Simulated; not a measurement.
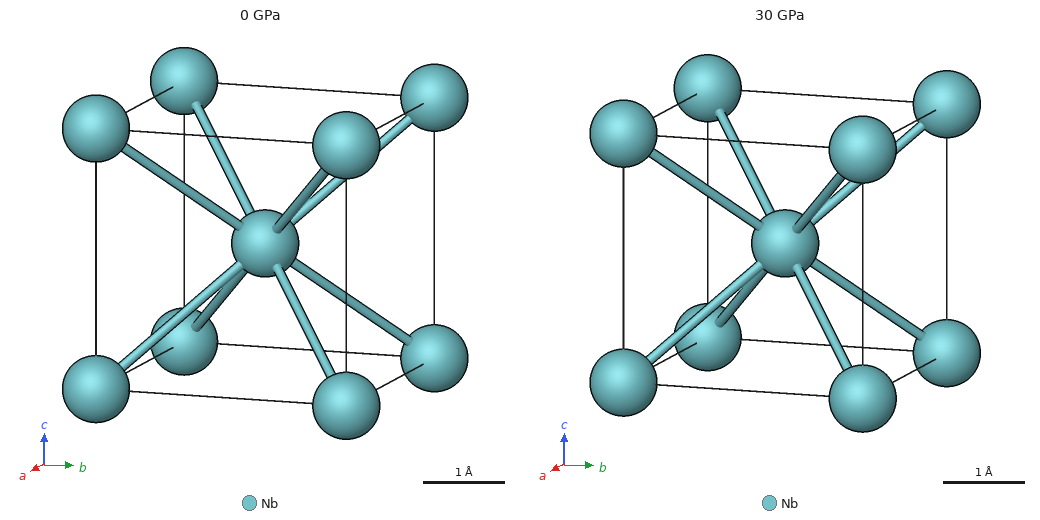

Nb, body-centred cubic (W type), space group Im-3m (No. 229), relaxed (cell and atoms) under a series of hydrostatic pressures; the conventional cell is drawn at the lowest and the highest, to one scale (sticks follow a distance rule). The start was a structure as deposited in the Crystallography Open Database.

Alike in all runs: unnamed code; functional PBEsol; potentials built-in PAW; cutoff 420 eV; k mesh 11 × 11 × 11 on the run's cell of 1 atom; occupations fermi-dirac, width 0.05 eV; no spin polarisation; no spin-orbit coupling.

| pressure (GPa) | volume (Å³/atom) | a (Å) |
| --- | --- | --- |
| 0.0 | 17.587 | 3.276 |
| 2.0 | 17.403 | 3.265 |
| 5.0 | 17.126 | 3.248 |
| 10.0 | ? | ? |
| 20.0 | 15.974 | 3.173 |
| 30.0 | 15.342 | 3.131 |

> What equation of state do the given rows imply, and what volume does it predict for the missing row?

The fit gives V0 = 17.59 Å³/atom, B0 = 181 GPa and B0′ = 2.9, which puts the volume at 10.0 GPa at 16.71 Å³/atom. The run gave volume 16.711 Å³/atom; a 3.221 Å.

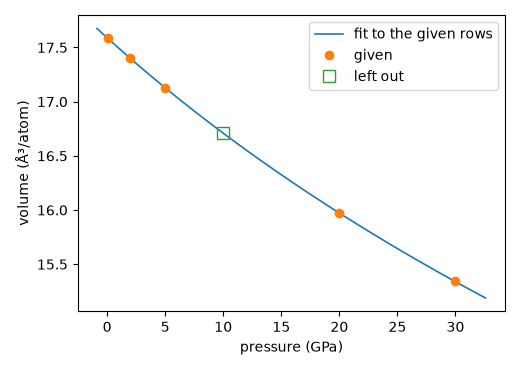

Volume against pressure, with the fit. The structure was kept in its own symmetry, so a change to another phase within this range wouldn't be seen.

Caveat: the plane-wave basis is chosen anew once the cell has moved, so the energies of steps on either side of that aren't comparable.

Time and hardware: 6 timed runs behind this (PBEsol cell relaxation) needed 3.5 to 4.4 s of wall time each (median 3.8 s), on 2 threads of Arm Neoverse N1. Launch command: `dft run input.yaml --threads 2 --pin off --max-ram 5632MiB --backend cpu --events-out ev --progress --plain --runs-dir out`. The hosts were shared, so the times are rough. The program was a development build.
